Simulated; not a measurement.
Read the following structure.

```yaml
crystal:
  lattice:
    - [2.52817, 0.00000, 0.00000]
    - [-1.26408, 2.18946, 0.00000]
    - [0.00000, 0.00000, 4.87345]
  atoms:
    - { symbol: H, position: [0.33333, 0.66667, 0.77383] }
    - { symbol: H, position: [0.66667, 0.33333, 0.22617] }
    - { symbol: C, position: [0.33333, 0.66667, 0.54708] }
    - { symbol: C, position: [0.66667, 0.33333, 0.45292] }
```

> Interpret the file: composition, symmetry and coordination.

The material is HC. The structure has P-3m1 (No. 164) symmetry and a primitive hexagonal lattice. It has 4 atoms to the cell (2 H, 2 C). Around each H lies one C at 1.11 Å. About every C there are three C and one H in a distorted tetrahedral arrangement (1.53 Å to C, 1.11 Å to H). The contacts within bonding distance build HC layers parallel to (001).

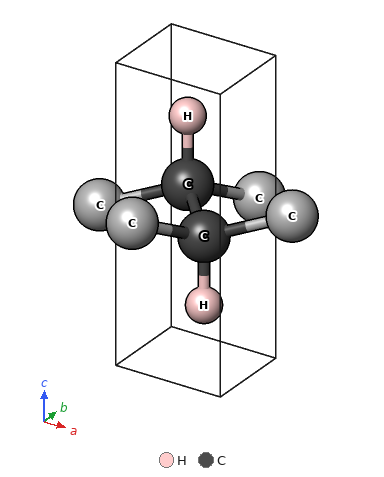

Structure drawing (ball-and-stick), viewed slightly off an axis. The conventional unit cell is outlined; an atom on or near a face, edge or corner is repeated at each equivalent position. The first bonded neighbours in the surrounding cells are also shown, in fainter colours. Colours: hydrogen pink, carbon dark grey.

Origin of the cell: a structure listed in the Materials Project. Earlier steps of the study may have refined or changed the cell and positions. The program was used for an electronic-structure calculation on it.

Time and hardware: the r2SCAN single point behind this (4 atoms in its input) took 0.73 s of wall time on one thread (processor not recorded). Launch command: `dft run input.yaml --threads 1 --pin off --max-ram 1331MiB --backend cpu --events-out ev --progress --plain --runs-dir out`. The program was a development build.
